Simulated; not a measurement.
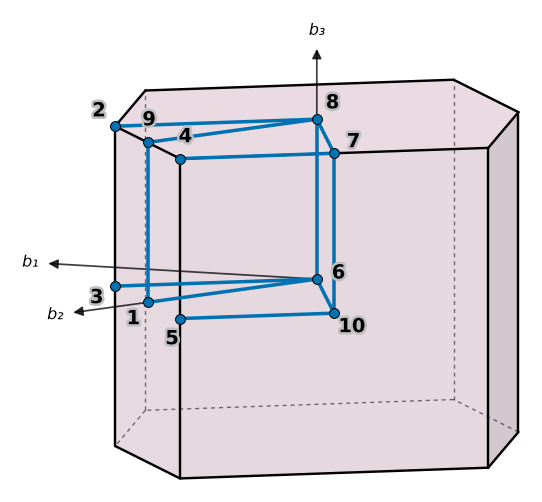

For TlI, coordinates from a relaxation with DFT LDA, scalar-relativistic, plane waves, PAW: the first Brillouin zone of a base-centred orthorhombic lattice (oC; extended symbol oC1) is drawn with its special points numbered. Geometry calculated from the standardised cell; symmetry tolerance 0.002 Å.

a = 4.544 Å, b = 12.435 Å, c = 4.921 Å, α = 90.00°, β = 90.00°, γ = 90.00°.

Labels and path follow the convention of Hinuma et al. (2017), as computed by seekpath; the arrows show the directions of the reciprocal primitive vectors b₁, b₂, b₃, in which coordinates are given.

Q: Give the label and coordinates of each numbered point.

A:
```tsv
no.	label	coordinates
1	S	(0, 1/2, 0)
2	A₀	(0.283, 0.283, 1/2)
3	Σ₀	(0.283, 0.283, 0)
4	E₀	(−0.283, 0.717, 1/2)
5	C₀	(−0.283, 0.717, 0)
6	Γ	(0, 0, 0)
7	T	(−1/2, 1/2, 1/2)
8	Z	(0, 0, 1/2)
9	R	(0, 1/2, 1/2)
10	Y	(−1/2, 1/2, 0)
```

Time and hardware: the LDA cell relaxation behind this (4 atoms in its input) took 90 s on one thread of Intel Xeon Platinum 8488C (Sapphire Rapids). The host was shared with other jobs. The program was a development build.
